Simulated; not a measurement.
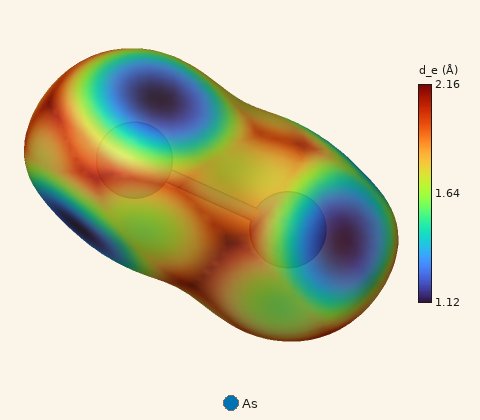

Hirshfeld surface computed for one As₂ unit (covalently bonded non-metal atoms) in CoAs2 (Pnnm), coloured by d_e.

The surface is where the fragment's share of the procrystal density (the sum of the densities of spherically averaged neutral Hartree-Fock atoms) equals one half. d_i and d_e are the distances from the surface to the nearest nucleus inside and outside.

Source of the atomic positions: the geometry relaxed with DFT PBE+D3(BJ), scalar-relativistic, plane waves, PAW.

```cif
data_structure
_symmetry_space_group_name_H-M 'P 1'
_symmetry_Int_Tables_number 1
_cell_length_a 5.0793
_cell_length_b 5.8398
_cell_length_c 3.0530
_cell_angle_alpha 90.000
_cell_angle_beta 90.000
_cell_angle_gamma 90.000
_cell_volume 90.56
loop_
_atom_site_label
_atom_site_type_symbol
_atom_site_fract_x
_atom_site_fract_y
_atom_site_fract_z
_atom_site_occupancy
Co1 Co 0.50000 0.50000 0.50000 1
Co2 Co 0.00000 0.00000 0.00000 1
As1 As 0.68684 0.13648 0.50000 1
As2 As 0.31316 0.86352 0.50000 1
As3 As 0.18684 0.36352 0.00000 1
As4 As 0.81316 0.63648 0.00000 1
```

**What is the shortest distance from the fragment to an atom outside it?**

As–Co, 2.33 Å.

**How is the surface shared among contacts (nearest atom inside ··· nearest atom outside)?**

As···Co 61 %, As···As 39 %. The surface faces 14 neighbours with more than 2 % of its area each: 8 As + 6 Co.

**Give the size and shape of the surface.**

It encloses about 27.7 Å³, has an area of about 48 Å² and a globularity of 0.92 (1 for a sphere).

Timing: the PBE+D3(BJ) cell relaxation behind this (6 atoms in its input) needed 4.9 min (wall time) on one thread of Arm Neoverse V1. Command: `dft run input.yaml --threads 1 --pin off --max-ram 2560MiB --backend cpu --events-out ev --progress --plain --runs-dir out`. The host was shared, and the program was a development build.
